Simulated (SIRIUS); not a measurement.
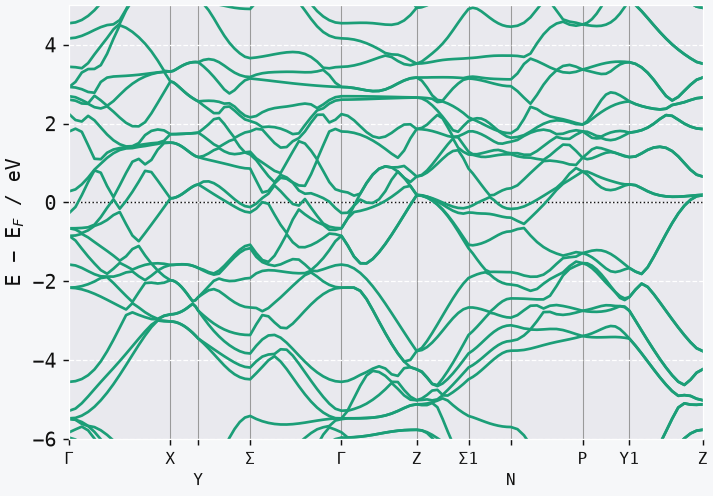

Band structure. Energies are counted from the Fermi level. The path runs straight from each named point to the next.

Q: What lattice type does the k path imply?

A: A body-centred tetragonal lattice: the path Γ–X–Y–Σ–Γ–Z–Σ1–N–P–Y1–Z runs through the special points of its Brillouin zone.

System: Mo₂N, space group I4_1/amd, 6 atoms in the primitive cell.

```
Mo N
1.0
    -2.10000    2.10000    4.00000
     2.10000   -2.10000    4.00000
     2.10000    2.10000   -4.00000
Mo N
4 2
Cartesian
  0.0000 0.0000 5.9360
  2.1000 0.0000 3.9360
  2.1000 0.0000 0.0640
  0.0000 0.0000 2.0640
  0.0000 2.1000 2.0000
  0.0000 0.0000 0.0000
```

Computed with SIRIUS: PBE, all-electron FP-LAPW, no spin polarisation, no spin-orbit coupling, 4×4×4 k mesh, Fermi-Dirac smearing of 0.05 eV.

Q: Metal, semiconductor or insulator?

A: A metal: bands cross the Fermi level along this path.

Q: Which levels at Z lie nearest to the Fermi level?

A: At Z the nearest levels lie 3.77 eV below and 0.18 eV above the Fermi level.

The k mesh is coarse (spacing up to 0.53 Å⁻¹), so the values aren't converged. Bands are joined in order of energy, so crossings between the computed points show as kinks or gaps. In reduced coordinates of the cell that was run, X is (0, 0, 0.5), Y is (−0.138, 0.138, 0.5), Σ is (−0.319, 0.319, 0.319), Z is (0.5, 0.5, −0.5), Σ1 is (0.319, 0.681, −0.319), N is (0, 0.5, 0), P is (0.25, 0.25, 0.25) and Y1 is (0.5, 0.5, −0.138).

Cost: the PBE band structure behind this (6 atoms in its input) took 9.6 min on 2 threads of Arm Neoverse V1. The host was shared, so the time is rough.
